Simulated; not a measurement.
Hf₃O₇: geometry relaxation (part 4 of 5)

Continued. System: Hf₃O₇ (slab, 10 atoms in the cell). Method: DFT PBEsol, scalar-relativistic, plane waves, PAW; cutoff 420 eV, 8×8×1 k-mesh, Gaussian smearing of 0.05 eV, collinear spins. The structure derives from an entry of the Crystallography Open Database. The run did not end well. The input holds or restrains some coordinates. It belongs to a series of runs on one base structure; here: O put at a bridge Hf-O site.

Geometry of the input (Å; fractional positions):
```
3.5666  0.0000  0.0000
0.0000  3.5666  0.0000
0.0000  0.0000  25.3049
O  0.5000  0.0000  0.3359
O  0.0000  0.5000  0.3359
Hf 0.5000  0.5000  0.3857
O  0.0000  0.5000  0.4356
O  0.5000  0.0000  0.4356
Hf 0.0000  0.0000  0.4783
O  0.5000  0.0000  0.5368
O  0.0000  0.5000  0.5368
Hf 0.5000  0.5000  0.5758
O  0.7500  0.5000  0.6643
```

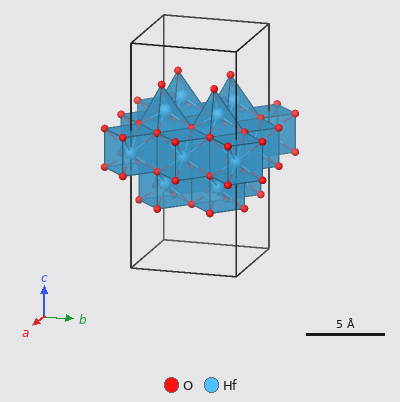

**Figure 1.** The geometry at step 2 of the log (polyhedral view of the 2 × 2 repeat of the cell, with the vacuum cut short, seen slightly off an axis; polyhedra are completed across the faces of the cell).

### The program's output, continued
```
SCF iter   1: F=—  HF=-50726.872777 eV  |F-HF|=—  |Δ(HF+E_count)|=         —  Δρ=2.08e-2 (↑2.08e-2 ↓1.88e-2)  dr2=5.24e0  dr2_m=9.14e-1  M=-0.001 μB ∫|m|=0.193 μB  β_m=0.30  ethr=3.10e-3  p=0.026 e·Å  D=1.47e-2 V/Å  ΔV_dip=-0.37 eV  dr2_dipole=1.54e0  V_vac-E_F(+/−)=9.35/9.73 eV  ⟨swp⟩=4.4  Hψ=11412  notcnv=0  defer=198
efield: sawtooth ramp at fractional position 0.9801 (handed on by an earlier solve), width 0.0400; the density the first Hamiltonian is built on has a dipole p = 0.026 e·Å; the dipole correction subtracts the counter field D = 1.47e-2 V/Å, which shifts the + side's vacuum level by -0.37 eV against the − side's; the planar-averaged density in the ramp window peaks in size at 3.3e-6 e/Å³
preconditioner: auto → Resta (q_TF=auto, 2.315 Å⁻¹)  ε∞=2.6  [insulator: Δε(μ)=0.056 eV  Ē_g=17.221 eV  σ=0.050 eV  W_gap=0.57  n_scr=70 (ndim 8)  ℏωp=22.1 eV  f_vac=0.615  D(μ)=2.96/eV (n_scr^D=10)  ε∞_Penn≈2.6  vacuum switching on, ρ_ref=2.2e-2 e/Å³]
spin=Collinear: Resta preconditioning applied to the charge; magnetization (m = ρ↑ − ρ↓) channel mixes plain (no charge-response kernel on spin).
SCF iter   2: F=—  HF=-50729.452383 eV  |F-HF|=—  |Δ(HF+E_count)|=    2.58e0  Δρ=4.86e-2 (↑4.86e-2 ↓3.23e-2)  dr2=1.05e2  dr2_m=1.68e0  M=-1.829 μB ∫|m|=1.851 μB  β_m=0.08  ethr=3.10e-3  p=-0.244 e·Å  D=-1.37e-1 V/Å  ΔV_dip=3.47 eV  dr2_dipole=4.53e1  V_vac-E_F(+/−)=12.03/8.56 eV  ⟨swp⟩=3.0  Hψ=5085  notcnv=0  defer=425  recentre
preconditioner: auto → LDOS  [metal: Δε(μ)=0.041 eV  Ē_g=17.378 eV  σ=0.050 eV  W_gap=0.41  n_scr=70 (ndim 8)  ℏωp=22.1 eV  f_vac=0.616  D(μ)=2.47/eV (n_scr^D=8)]
spin=Collinear: LDOS preconditioning applied to the charge; magnetization (m = ρ↑ − ρ↓) channel mixes plain (no charge-response kernel on spin).
density mixer auto → msr1: a metal under ldos (density of states about μ 0.72 of a free-electron gas's, 70 screened modes)
SCF iter   3: F=—  HF=-50726.865194 eV  |F-HF|=—  |Δ(HF+E_count)|=    2.59e0  Δρ=1.77e-2 (↑1.77e-2 ↓1.65e-2)  dr2=2.82e0  dr2_m=7.11e-1  M=-0.086 μB ∫|m|=0.216 μB  β_m=0.05  ethr=3.10e-3  p=0.009 e·Å  D=4.81e-3 V/Å  ΔV_dip=-0.12 eV  dr2_dipole=7.41e-1  V_vac-E_F(+/−)=9.57/9.70 eV  ⟨swp⟩=2.6  Hψ=4783  notcnv=0  defer=292
SCF iter   4: F=—  HF=-50726.914180 eV  |F-HF|=—  |Δ(HF+E_count)|=   4.90e-2  Δρ=1.48e-2 (↑1.37e-2 ↓1.48e-2)  dr2=3.72e-1  dr2_m=5.32e-1  M=-0.348 μB ∫|m|=0.437 μB  β_m=0.12  ethr=2.35e-3  p=-0.024 e·Å  D=-1.37e-2 V/Å  ΔV_dip=0.35 eV  dr2_dipole=3.28e-2  V_vac-E_F(+/−)=9.87/9.53 eV  ⟨swp⟩=1.4  Hψ=4344  notcnv=0  defer=341
SCF iter   5: F=—  HF=-50727.068161 eV  |F-HF|=—  |Δ(HF+E_count)|=   1.54e-1  Δρ=1.18e-2 (↑1.18e-2 ↓1.17e-2)  dr2=5.02e-1  dr2_m=3.55e-1  M=-0.421 μB ∫|m|=0.503 μB  β_m=0.18  ethr=3.10e-4  p=-0.021 e·Å  D=-1.19e-2 V/Å  ΔV_dip=0.30 eV  dr2_dipole=1.79e-1  V_vac-E_F(+/−)=9.81/9.51 eV  ⟨swp⟩=2.0  Hψ=6084  notcnv=0  defer=410
SCF iter   6: F=—  HF=-50727.277454 eV  |F-HF|=—  |Δ(HF+E_count)|=   2.09e-1  Δρ=9.81e-3 (↑9.81e-3 ↓5.77e-3)  dr2=1.68e0  dr2_m=1.17e-1  M=-0.534 μB ∫|m|=0.598 μB  β_m=0.29  ethr=3.10e-4  p=-0.017 e·Å  D=-9.51e-3 V/Å  ΔV_dip=0.24 eV  dr2_dipole=7.22e-1  V_vac-E_F(+/−)=9.63/9.39 eV  ⟨swp⟩=2.8  Hψ=6806  notcnv=0  defer=393  recentre
SCF iter   7: F=—  HF=-50727.215958 eV  |F-HF|=—  |Δ(HF+E_count)|=         —  Δρ=6.78e-3 (↑6.45e-3 ↓6.78e-3)  dr2=7.34e-2  dr2_m=1.17e-1  M=-0.309 μB ∫|m|=0.384 μB  β_m=0.60  ethr=3.10e-4  p=0.005 e·Å  D=2.70e-3 V/Å  ΔV_dip=-0.07 eV  dr2_dipole=1.74e-3  V_vac-E_F(+/−)=9.49/9.55 eV  ⟨swp⟩=2.1  Hψ=6160  notcnv=0  defer=388
Mixer restart at iter 7: flushing history
SCF iter   8: F=—  HF=-50727.292502 eV  |F-HF|=—  |Δ(HF+E_count)|=   7.65e-2  Δρ=3.90e-3 (↑3.90e-3 ↓3.35e-3)  dr2=8.97e-2  dr2_m=3.23e-2  M=-0.285 μB ∫|m|=0.350 μB  β_m=0.80  ethr=6.12e-5  p=0.009 e·Å  D=5.10e-3 V/Å  ΔV_dip=-0.13 eV  dr2_dipole=2.17e-2  V_vac-E_F(+/−)=9.43/9.56 eV  ⟨swp⟩=2.6  Hψ=7248  notcnv=0  defer=385
SCF iter   9: F=—  HF=-50727.308196 eV  |F-HF|=—  |Δ(HF+E_count)|=   1.57e-2  Δρ=1.86e-3 (↑1.86e-3 ↓1.41e-3)  dr2=6.30e-2  dr2_m=4.54e-3  M=-0.288 μB ∫|m|=0.345 μB  β_m=0.90  ethr=6.12e-5  p=0.009 e·Å  D=5.10e-3 V/Å  ΔV_dip=-0.13 eV  dr2_dipole=2.00e-2  V_vac-E_F(+/−)=9.43/9.56 eV  ⟨swp⟩=2.0  Hψ=5859  notcnv=0  defer=385
SCF iter  10: F=—  HF=-50727.313156 eV  |F-HF|=—  |Δ(HF+E_count)|=   4.96e-3  Δρ=1.32e-3 (↑1.32e-3 ↓9.97e-4)  dr2=1.32e-2  dr2_m=1.32e-3  M=-0.340 μB ∫|m|=0.394 μB  β_m=0.75  ethr=5.25e-5  p=0.006 e·Å  D=3.27e-3 V/Å  ΔV_dip=-0.08 eV  dr2_dipole=1.81e-3  V_vac-E_F(+/−)=9.45/9.54 eV  ⟨swp⟩=2.0  Hψ=5254  notcnv=0  defer=385
SCF iter  11: F=—  HF=-50727.310752 eV  |F-HF|=—  |Δ(HF+E_count)|=   2.40e-3  Δρ=5.12e-4 (↑5.12e-4 ↓3.23e-4)  dr2=1.49e-3  dr2_m=2.87e-4  M=-0.333 μB ∫|m|=0.388 μB  β_m=0.83  ethr=1.10e-5  p=0.007 e·Å  D=3.72e-3 V/Å  ΔV_dip=-0.09 eV  dr2_dipole=7.64e-5  V_vac-E_F(+/−)=9.45/9.55 eV  ⟨swp⟩=2.0  Hψ=6851  notcnv=0  defer=393
SCF iter  12: F=—  HF=-50727.310875 eV  |F-HF|=—  |Δ(HF+E_count)|=   1.22e-4  Δρ=3.38e-4 (↑3.38e-4 ↓2.55e-4)  dr2=8.04e-4  dr2_m=7.27e-5  M=-0.337 μB ∫|m|=0.393 μB  β_m=0.78  ethr=1.24e-6  p=0.007 e·Å  D=4.09e-3 V/Å  ΔV_dip=-0.10 eV  dr2_dipole=1.98e-5  V_vac-E_F(+/−)=9.44/9.55 eV  ⟨swp⟩=2.7  Hψ=6605  notcnv=0  defer=393
SCF iter  13: F=—  HF=-50727.310831 eV  |F-HF|=—  |Δ(HF+E_count)|=   4.33e-5  Δρ=2.08e-4 (↑2.08e-4 ↓1.82e-4)  dr2=2.44e-4  dr2_m=5.19e-5  M=-0.343 μB ∫|m|=0.399 μB  β_m=0.73  ethr=6.70e-7  p=0.008 e·Å  D=4.47e-3 V/Å  ΔV_dip=-0.11 eV  dr2_dipole=8.05e-6  V_vac-E_F(+/−)=9.43/9.55 eV  ⟨swp⟩=2.3  Hψ=6116  notcnv=0  defer=393
SCF iter  14: F=—  HF=-50727.310856 eV  |F-HF|=—  |Δ(HF+E_count)|=   2.44e-5  Δρ=1.76e-4 (↑1.76e-4 ↓1.61e-4)  dr2=7.28e-5  dr2_m=7.11e-5  M=-0.351 μB ∫|m|=0.408 μB  β_m=0.86  ethr=2.03e-7  p=0.008 e·Å  D=4.73e-3 V/Å  ΔV_dip=-0.12 eV  dr2_dipole=1.32e-6  V_vac-E_F(+/−)=9.43/9.55 eV  ⟨swp⟩=2.8  Hψ=6318  notcnv=0  defer=393
SCF iter  15: F=—  HF=-50727.310972 eV  |F-HF|=—  |Δ(HF+E_count)|=   1.16e-4  Δρ=2.42e-4 (↑2.16e-4 ↓2.42e-4)  dr2=1.06e-4  dr2_m=1.45e-4  M=-0.369 μB ∫|m|=0.426 μB  β_m=0.93  ethr=6.07e-8  p=0.009 e·Å  D=4.93e-3 V/Å  ΔV_dip=-0.12 eV  dr2_dipole=2.70e-5  V_vac-E_F(+/−)=9.42/9.55 eV  ⟨swp⟩=2.8  Hψ=7009  notcnv=0  defer=393
SCF iter  16: F=—  HF=-50727.311084 eV  |F-HF|=—  |Δ(HF+E_count)|=   1.12e-4  Δρ=2.92e-4 (↑2.30e-4 ↓2.92e-4)  dr2=1.50e-4  dr2_m=1.99e-4  M=-0.383 μB ∫|m|=0.441 μB  β_m=0.97  ethr=6.07e-8  p=0.009 e·Å  D=5.01e-3 V/Å  ΔV_dip=-0.13 eV  dr2_dipole=6.30e-5  V_vac-E_F(+/−)=9.42/9.55 eV  ⟨swp⟩=2.2  Hψ=6742  notcnv=0  defer=393
SCF iter  17: F=—  HF=-50727.310995 eV  |F-HF|=—  |Δ(HF+E_count)|=   8.94e-5  Δρ=2.52e-4 (↑2.19e-4 ↓2.52e-4)  dr2=5.26e-5  dr2_m=1.62e-4  M=-0.373 μB ∫|m|=0.431 μB  β_m=0.98  ethr=6.07e-8  p=0.009 e·Å  D=4.95e-3 V/Å  ΔV_dip=-0.13 eV  dr2_dipole=2.32e-5  V_vac-E_F(+/−)=9.42/9.55 eV  ⟨swp⟩=2.0  Hψ=5900  notcnv=0  defer=393
SCF iter  18: F=—  HF=-50727.310893 eV  |F-HF|=—  |Δ(HF+E_count)|=   1.02e-4  Δρ=1.82e-4 (↑1.78e-4 ↓1.82e-4)  dr2=6.03e-6  dr2_m=9.44e-5  M=-0.358 μB ∫|m|=0.415 μB  β_m=0.42  ethr=4.38e-8  p=0.009 e·Å  D=4.96e-3 V/Å  ΔV_dip=-0.13 eV  dr2_dipole=8.30e-7  V_vac-E_F(+/−)=9.42/9.55 eV  ⟨swp⟩=2.3  Hψ=5903  notcnv=0  defer=393
SCF iter  19: F=—  HF=-50727.310832 eV  |F-HF|=—  |Δ(HF+E_count)|=   6.09e-5  Δρ=1.23e-4 (↑1.18e-4 ↓1.23e-4)  dr2=5.61e-6  dr2_m=4.23e-5  M=-0.345 μB ∫|m|=0.402 μB  β_m=1.00  ethr=5.03e-9  p=0.009 e·Å  D=4.96e-3 V/Å  ΔV_dip=-0.13 eV  dr2_dipole=1.40e-6  V_vac-E_F(+/−)=9.42/9.55 eV  ⟨swp⟩=3.0  Hψ=7811  notcnv=0  defer=393
SCF iter  20: F=—  HF=-50727.310790 eV  |F-HF|=—  |Δ(HF+E_count)|=   4.18e-5  Δρ=3.31e-5 (↑3.31e-5 ↓1.04e-5)  dr2=1.49e-5  dr2_m=1.00e-6  M=-0.320 μB ∫|m|=0.384 μB  β_m=0.97  ethr=4.67e-9  p=0.009 e·Å  D=4.93e-3 V/Å  ΔV_dip=-0.12 eV  dr2_dipole=5.70e-6  V_vac-E_F(+/−)=9.42/9.55 eV  ⟨swp⟩=3.6  Hψ=8970  notcnv=0  defer=390
SCF iter  21: F=—  HF=-50727.310791 eV  |F-HF|=—  |Δ(HF+E_count)|=   6.64e-7  Δρ=2.42e-5 (↑2.42e-5 ↓8.87e-6)  dr2=5.39e-6  dr2_m=6.76e-7  M=-0.319 μB ∫|m|=0.384 μB  β_m=0.90  ethr=4.67e-9  p=0.009 e·Å  D=4.92e-3 V/Å  ΔV_dip=-0.12 eV  dr2_dipole=2.19e-6  V_vac-E_F(+/−)=9.42/9.55 eV  ⟨swp⟩=2.0  Hψ=6103  notcnv=0  defer=390
SCF iter  22: F=—  HF=-50727.310791 eV  |F-HF|=—  |Δ(HF+E_count)|=   4.35e-7  Δρ=2.02e-5 (↑2.02e-5 ↓9.53e-6)  dr2=3.64e-6  dr2_m=5.81e-7  M=-0.319 μB ∫|m|=0.384 μB  β_m=0.95  ethr=4.49e-9  p=0.009 e·Å  D=4.92e-3 V/Å  ΔV_dip=-0.12 eV  dr2_dipole=1.52e-6  V_vac-E_F(+/−)=9.42/9.55 eV  ⟨swp⟩=2.0  Hψ=4928  notcnv=0  defer=390
SCF iter  23: F=—  HF=-50727.310791 eV  |F-HF|=—  |Δ(HF+E_count)|=   1.18e-8  Δρ=1.10e-5 (↑1.10e-5 ↓9.91e-6)  dr2=1.93e-7  dr2_m=2.99e-7  M=-0.319 μB ∫|m|=0.383 μB  β_m=0.97  ethr=3.03e-9  p=0.009 e·Å  D=4.92e-3 V/Å  ΔV_dip=-0.12 eV  dr2_dipole=5.46e-8  V_vac-E_F(+/−)=9.42/9.55 eV  ⟨swp⟩=1.5  Hψ=4740  notcnv=0  defer=390
SCF iter  24: F=—  HF=-50727.310791 eV  |F-HF|=—  |Δ(HF+E_count)|=   4.99e-8  Δρ=4.12e-6 (↑4.12e-6 ↓3.67e-6)  dr2=1.54e-7  dr2_m=1.39e-8  M=-0.322 μB ∫|m|=0.383 μB  β_m=0.77  ethr=1.61e-10  p=0.009 e·Å  D=4.94e-3 V/Å  ΔV_dip=-0.12 eV  dr2_dipole=3.54e-9  V_vac-E_F(+/−)=9.42/9.55 eV  ⟨swp⟩=3.1  Hψ=7660  notcnv=0  defer=390
iter 25 did not close the SCF: its close was put off for a magnetic moment that had not settled (scf_convergence_deferred on its scf_iter line)
SCF iter  25: F=-50727.310791 eV  HF=-50727.310791 eV  |F-HF|=3.67e-8  |Δ(HF+E_count)|=   1.55e-8  Δρ=2.39e-6 (↑2.39e-6 ↓1.63e-6)  dr2=6.03e-8  dr2_m=3.14e-9  M=-0.321 μB ∫|m|=0.383 μB  β_m=0.65  ethr=8.33e-11  p=0.009 e·Å  D=4.94e-3 V/Å  ΔV_dip=-0.12 eV  dr2_dipole=3.98e-9  V_vac-E_F(+/−)=9.42/9.55 eV  ⟨swp⟩=18.7  Hψ=35408  notcnv=0
iter 26 did not close the SCF: its close was put off for a magnetic moment that had not settled (scf_convergence_deferred on its scf_iter line)
SCF iter  26: F=-50727.310792 eV  HF=-50727.310791 eV  |F-HF|=7.90e-8  |Δ(HF+E_count)|=   6.78e-9  Δρ=2.50e-6 (↑2.50e-6 ↓1.12e-6)  dr2=1.33e-8  dr2_m=6.90e-9  M=-0.321 μB ∫|m|=0.383 μB  β_m=0.82  ethr=5.02e-11  p=0.009 e·Å  D=4.94e-3 V/Å  ΔV_dip=-0.12 eV  dr2_dipole=6.77e-10  V_vac-E_F(+/−)=9.42/9.55 eV  ⟨swp⟩=7.8  Hψ=27513  notcnv=0
iter 27 did not close the SCF: its close was put off for a magnetic moment that had not settled (scf_convergence_deferred on its scf_iter line)
SCF iter  27: F=-50727.310791 eV  HF=-50727.310792 eV  |F-HF|=8.41e-8  |Δ(HF+E_count)|=   8.01e-8  Δρ=2.11e-6 (↑2.11e-6 ↓8.32e-7)  dr2=6.77e-8  dr2_m=3.38e-9  M=-0.321 μB ∫|m|=0.383 μB  β_m=0.91  ethr=1.11e-11  p=0.009 e·Å  D=4.94e-3 V/Å  ΔV_dip=-0.13 eV  dr2_dipole=2.73e-8  V_vac-E_F(+/−)=9.42/9.55 eV  ⟨swp⟩=7.8  Hψ=26745  notcnv=0
iter 28 did not close the SCF: its close was put off for a magnetic moment that had not settled (scf_convergence_deferred on its scf_iter line)
SCF iter  28: F=-50727.310792 eV  HF=-50727.310792 eV  |F-HF|=3.63e-8  |Δ(HF+E_count)|=   1.08e-8  Δρ=1.69e-6 (↑1.54e-6 ↓1.69e-6)  dr2=2.91e-8  dr2_m=6.21e-9  M=-0.321 μB ∫|m|=0.383 μB  β_m=0.96  ethr=1.11e-11  p=0.009 e·Å  D=4.94e-3 V/Å  ΔV_dip=-0.13 eV  dr2_dipole=1.16e-8  V_vac-E_F(+/−)=9.42/9.55 eV  ⟨swp⟩=7.6  Hψ=26370  notcnv=0
iter 29 did not close the SCF: its close was put off for a magnetic moment that had not settled (scf_convergence_deferred on its scf_iter line)
SCF iter  29: F=-50727.310792 eV  HF=-50727.310792 eV  |F-HF|=1.47e-8  |Δ(HF+E_count)|=   3.80e-9  Δρ=1.98e-6 (↑1.60e-6 ↓1.98e-6)  dr2=1.45e-8  dr2_m=8.54e-9  M=-0.321 μB ∫|m|=0.383 μB  β_m=0.98  ethr=1.11e-11  p=0.009 e·Å  D=4.94e-3 V/Å  ΔV_dip=-0.13 eV  dr2_dipole=5.43e-9  V_vac-E_F(+/−)=9.42/9.55 eV  ⟨swp⟩=7.0  Hψ=24957  notcnv=0
iter 30 did not close the SCF: its close was put off for a magnetic moment that had not settled (scf_convergence_deferred on its scf_iter line)
SCF iter  30: F=-50727.310792 eV  HF=-50727.310792 eV  |F-HF|=4.40e-8  |Δ(HF+E_count)|=   3.30e-9  Δρ=1.65e-6 (↑1.27e-6 ↓1.65e-6)  dr2=3.33e-8  dr2_m=5.04e-9  M=-0.321 μB ∫|m|=0.383 μB  β_m=0.99  ethr=1.11e-11  p=0.009 e·Å  D=4.94e-3 V/Å  ΔV_dip=-0.13 eV  dr2_dipole=1.39e-8  V_vac-E_F(+/−)=9.42/9.55 eV  ⟨swp⟩=7.1  Hψ=23754  notcnv=0
iter 31 did not close the SCF: its close was put off for a magnetic moment that had not settled (scf_convergence_deferred on its scf_iter line)
SCF iter  31: F=-50727.310792 eV  HF=-50727.310792 eV  |F-HF|=7.52e-9  |Δ(HF+E_count)|=   5.98e-9  Δρ=2.16e-6 (↑2.16e-6 ↓2.15e-6)  dr2=8.84e-10  dr2_m=1.35e-8  M=-0.321 μB ∫|m|=0.383 μB  β_m=0.99  ethr=1.11e-11  p=0.009 e·Å  D=4.94e-3 V/Å  ΔV_dip=-0.13 eV  dr2_dipole=6.32e-12  V_vac-E_F(+/−)=9.42/9.55 eV  ⟨swp⟩=7.1  Hψ=26024  notcnv=0
iter 32 did not close the SCF: its close was put off for a magnetic moment that had not settled (scf_convergence_deferred on its scf_iter line)
SCF iter  32: F=-50727.310792 eV  HF=-50727.310792 eV  |F-HF|=1.02e-8  |Δ(HF+E_count)|=   1.50e-8  Δρ=3.16e-6 (↑2.94e-6 ↓3.16e-6)  dr2=2.16e-9  dr2_m=2.73e-8  M=-0.321 μB ∫|m|=0.383 μB  β_m=0.99  ethr=1.00e-12  p=0.009 e·Å  D=4.94e-3 V/Å  ΔV_dip=-0.13 eV  dr2_dipole=7.74e-10  V_vac-E_F(+/−)=9.42/9.55 eV  ⟨swp⟩=6.3  Hψ=24637  notcnv=0
iter 33 did not close the SCF: its close was put off for a magnetic moment that had not settled (scf_convergence_deferred on its scf_iter line)
SCF iter  33: F=-50727.310792 eV  HF=-50727.310792 eV  |F-HF|=3.45e-8  |Δ(HF+E_count)|=   2.03e-8  Δρ=1.86e-6 (↑1.48e-6 ↓1.86e-6)  dr2=2.85e-8  dr2_m=6.68e-9  M=-0.321 μB ∫|m|=0.383 μB  β_m=1.00  ethr=1.00e-12  p=0.009 e·Å  D=4.94e-3 V/Å  ΔV_dip=-0.13 eV  dr2_dipole=1.11e-8  V_vac-E_F(+/−)=9.42/9.55 eV  ⟨swp⟩=6.1  Hψ=25278  notcnv=0
iter 34 did not close the SCF: its close was put off for a magnetic moment that had not settled (scf_convergence_deferred on its scf_iter line)
SCF iter  34: F=-50727.310792 eV  HF=-50727.310792 eV  |F-HF|=1.19e-8  |Δ(HF+E_count)|=   4.46e-9  Δρ=6.92e-7 (↑5.67e-7 ↓6.92e-7)  dr2=9.27e-9  dr2_m=5.79e-10  M=-0.321 μB ∫|m|=0.383 μB  β_m=0.73  ethr=1.00e-12  p=0.009 e·Å  D=4.94e-3 V/Å  ΔV_dip=-0.13 eV  dr2_dipole=3.49e-9  V_vac-E_F(+/−)=9.42/9.55 eV  ⟨swp⟩=6.5  Hψ=25135  notcnv=0
```

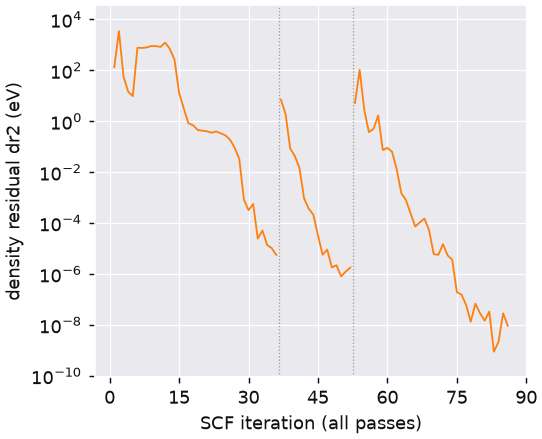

**Figure 2.** Convergence of the self-consistent field: density residual dr2 against the SCF iteration. Dotted lines part the SCF passes that the log prints in full.

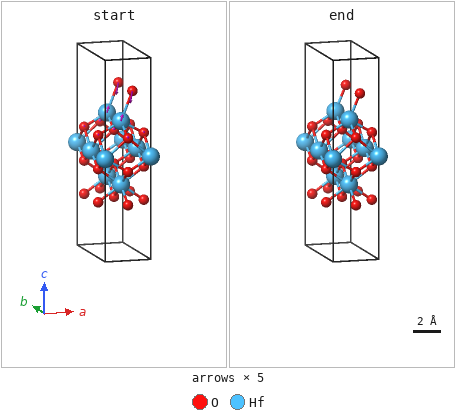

**Figure 3.** Before (left) and after (right) the restrained relaxation, at one scale (ball-and-stick view of the 1 × 2 repeat of the cell, with the vacuum cut short, seen slightly off an axis). The pink arrows give the displacements, magnified 5 times. The run was cut off at its time limit before the relaxation converged, so the last structure is only a point on the way. The largest move is that of O10, 0.19 Å. Largest moves by element: O 0.19 Å, Hf 0.11 Å. The cell stays as it was. Among the contacts that change: Hf9–O10 2.411 → 2.109 Å, O8–Hf9 2.038 → 2.096 Å, O7–Hf9 2.038 → 2.071 Å, Hf6–O7 2.318 → 2.340 Å. Among the angles that change: O8–Hf9–O8 122.1° → 118.3°, Hf9–O8–Hf9 122.1° → 118.3°, O7–Hf9–O7 122.1° → 118.8°. The energy falls by 1.446 eV per cell of the calculation in 1 geometry step. The largest force component goes from 4.9 to 4.3 eV/Å. (Atoms are counted from 1 in the order of the input.)

```
Step cancelled. What follows is not a result of the run: it is the report of the last solve that finished, which converged after 16 SCF iterations.
Magnetization: -0.4662 μB (59.7669 up, 60.2331 down)
Absolute magnetization: 0.6466 μB (∫|ρ↑−ρ↓|, with the PAW one-centre terms)
Spin contamination: 0.0412 ħ² per cell (⟨S²⟩ above its minimum at these occupations)
Per-site moments (μB) at R_I (Å): [(-0.0005867257355919086, 0.9009311607265893), (-0.0014687262373840398, 0.9009311607265893), (3.506260232712987e-5, 0.9009311601239361), (-0.000384356984517136, 0.8617682879007595), (-0.00010039009011673794, 0.861669201040891), (0.000428989903149758, 0.861669201040891), (-0.004018537393862189, 0.8544715326312451), (-0.0012920997855397761, 0.8492365332267701), (0.020358506648722494, 0.8492365332267701), (-0.4820293238482365, 0.8700483739233916)]
Free energy (F): -50726.539744 eV
Harris-Foulkes:  -50726.539745 eV  (|F-HF|=1.45e-6)
Internal energy: -50726.535687 eV  (E = F + TS)
E sigma→0 (E₀):  -50726.537715 eV
Entropy (-TS):   -0.004057 eV (-0.406 meV/atom)
Fermi energy:    -0.833121 eV
```

Run time: the PBEsol relaxation behind this (10 atoms in its input) was stopped at its time limit after 13 min of wall time on 2 threads of Arm Neoverse V2, with a peak memory of 1.2 GiB. Command: `dft run input.yaml --threads 2 --pin off --max-ram 5120MiB --backend cpu --events-out ev --progress --plain --runs-dir out`. The host was shared, so the time is rough. The program was a development build.
